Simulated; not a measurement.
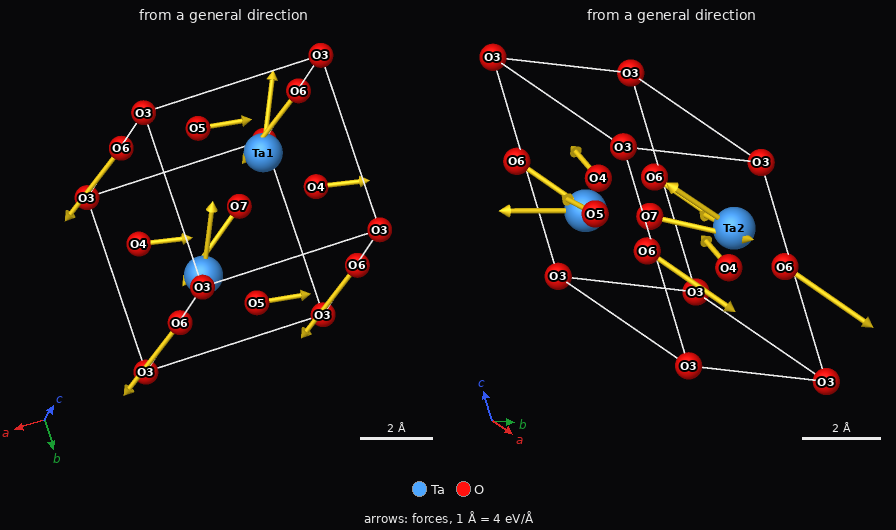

The crystal in a spheres-only representation, seen from two general directions. Atoms at the boundary of the cell (the run's own, in a reduced setting) (the box) are drawn once for each face, edge or corner they touch. The arrows are the computed forces on the atoms.

System: Ta2O5. Computational set-up: unnamed code, DFT r2SCAN, scalar-relativistic, plane waves, PAW, an energy cutoff of 500 eV, k-points about 0.21 Å⁻¹ apart, Gaussian smearing of 0.05 eV, no spin polarisation.

**Judging by the arrows, is the geometry relaxed?**

No. The atoms still feel forces of up to about 9.8 eV/Å, far above a usual threshold of 0.01 to 0.03 eV/Å.

**Which atom has the biggest force on it?**

O6 and O7, about 9.8 eV/Å.

The initial geometry was a structure listed in the Materials Project. The cell was then strained or its atoms displaced on purpose. It went into a calculation with the program.

The r2SCAN single point behind this (7 atoms in its input) took 20 s on 2 threads of AMD EPYC 9R45 (Zen 5), with a peak memory of 1.1 GiB. The host was shared with other jobs. The program was a development build.
